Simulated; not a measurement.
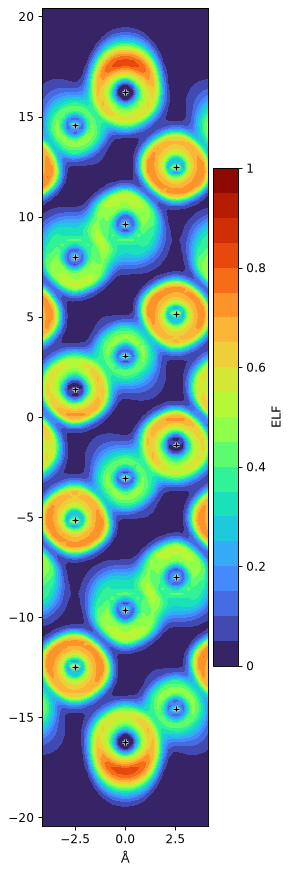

The ELF on a plane through atoms (crosses mark nuclei in the plane).

These are results of DFT PBEsol, scalar-relativistic, plane waves, PAW, not measurements.

Candidates:
A. Bi2TeI (slab), a = 4.38 Å, b = 4.38 Å, c = 47.49 Å, α = 90.00°, β = 90.00°, γ = 120.00°. 
B. MgCO3, a = 4.65 Å, b = 4.65 Å, c = 14.93 Å, α = 90.00°, β = 90.00°, γ = 120.00°. Space group R-3c.

Q: Which system is this?

A: Candidate A: Bi2TeI on the (110) plane of the calculation cell, a cut from vacuum to vacuum, which holds Te, Bi and I. Bi–Te (3.03 Å): the ELF peaks at about 0.65 in the valence shell of Te, 1.3 Å from its nucleus, and drops to about 0.35 between the two atoms. Bi–Bi (3.03 Å): the ELF reaches about 0.55 near the midpoint.

Of two timed runs behind this (inputs of 10 to 16 atoms), the shorter took 64 s of wall time and the longer 8.5 min, on 2 threads of AMD EPYC (Zen 3) or Intel Xeon at 2.5 GHz (Skylake/Cascade Lake). The hosts were shared, and the program was a development build.
